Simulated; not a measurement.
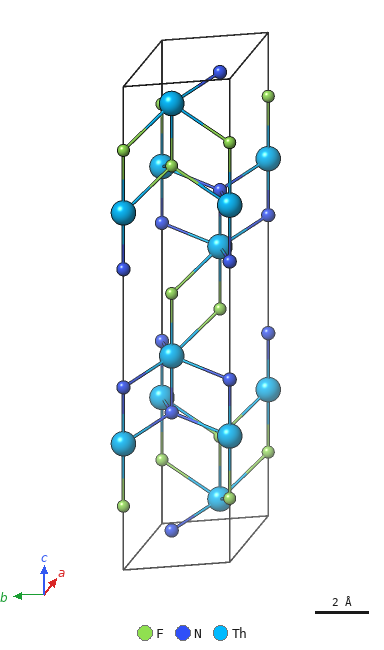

The crystal in a ball-and-stick representation, seen from a general direction. The parallelepiped is the conventional unit cell.

Lattice: a = 4.13 Å, b = 4.13 Å, c = 20.91 Å, α = 90.00°, β = 90.00°, γ = 120.00°.

The bonds drawn are F–Th up to 3.39 Å, N–Th up to 3.08 Å (cut-off distances).

The composition is ThNF.

Q: Give the crystal system and centring.

A: Rhombohedral (trigonal R) lattice; the crystal system is trigonal.

Q: Name the space group.

A: R-3m (No. 166), with F on 6c, N on 6c and Th on 6c.

Q: What are the neighbours of N?

A: Four Th in a distorted tetrahedral arrangement at about 2.4 Å.

Q: Is the bonded network molecular, chain-like, layered or three-dimensional?

A: The bonds build a three-dimensional framework.

Source of the structure: a structure listed in the Materials Project. Earlier steps of the study may have refined or changed the cell and positions. A calculation with the program used it as input.

At this level of theory the cell isn't at rest (stretched, at -15 GPa and force components up to 1.0 eV/Å), so its distances can differ from those at equilibrium, the more so the softer the solid.

The PBEsol single point behind this (6 atoms in its input) needed 1 s of wall time on 8 threads of Arm Neoverse V2. Launch command: `dft run input.yaml --threads 8 --pin off --max-ram 12288MiB --backend cpu --events-out ev --progress --plain --runs-dir out`. The host was shared with other jobs. The program was a development build.
